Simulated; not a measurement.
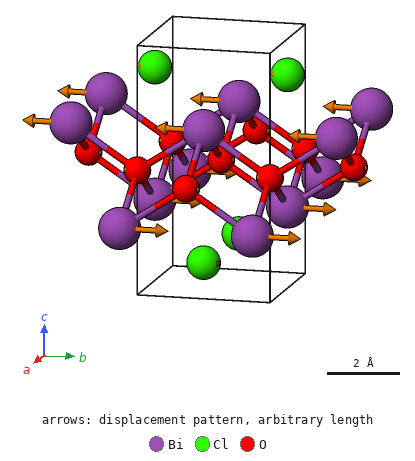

The lowest optical mode of solid BiClO, space group P4/nmm (No. 129), at the zone centre. Displacements are drawn as orange arrows; their common scale and sign are arbitrary. The picture is a ball-and-stick view of the cell of the calculation, seen slightly off an axis. Only the shorter bonds are drawn.

These are results of an electronic-structure code, DFT LDA, scalar-relativistic, plane waves, PAW, not measurements.

Input file:
```yaml
crystal:
  lattice:
    - [3.8507655954, 0.0, 0.0]
    - [0.0, 3.8507655954, 0.0]
    - [0.0, 0.0, 7.1681285514]
  atoms:
    - { symbol: Bi, position: [0.5, 0.0, 0.3252958546] }
    - { symbol: Bi, position: [0.0, 0.5, 0.6747041454] }
    - { symbol: Cl, position: [0.0, 0.5, 0.1448653631] }
    - { symbol: Cl, position: [0.5, 0.0, 0.8551346369] }
    - { symbol: O, position: [0.0, 0.0, 0.5] }
    - { symbol: O, position: [0.5, 0.5, 0.5] }
basis:
  ecutwfc: 420
kpoints:
  mp_grid: { grid: [6, 6, 4] }
hamiltonian:
  xc: lda
scf:
  occupations: { method: fixed }
output:
  eigenvalues: true
phonons:
  method: dfpt
  dielectric: true
  rigid_motions: translations
  raman: true
  eigenvectors: true
```

Run as
```bash
dft run input.yaml --threads 2 --pin off --max-ram 6144MiB --backend cpu --events-out ev --progress --plain --runs-dir out
```

Frequencies are those without the non-analytic (LO–TO) term.

Is the structure stable against all modes at this point?

Yes: this softest mode has a real frequency, and so have all others here. That speaks for this wave vector alone: the rest of the zone isn't judged here. This is the E_g mode (doubly degenerate; one member of the set is drawn) at 9.4 meV, the lowest optical level, Raman-active by symmetry. All motion is along b; atoms of one kind move against one another, with no net shift of any sublattice.

Cost: the LDA phonon run behind this took 18 min (wall time) on 2 threads of Intel Xeon at 2.5 GHz (Skylake/Cascade Lake), with a peak memory of 1.5 GiB. The host was shared with other jobs. The program was a development build.
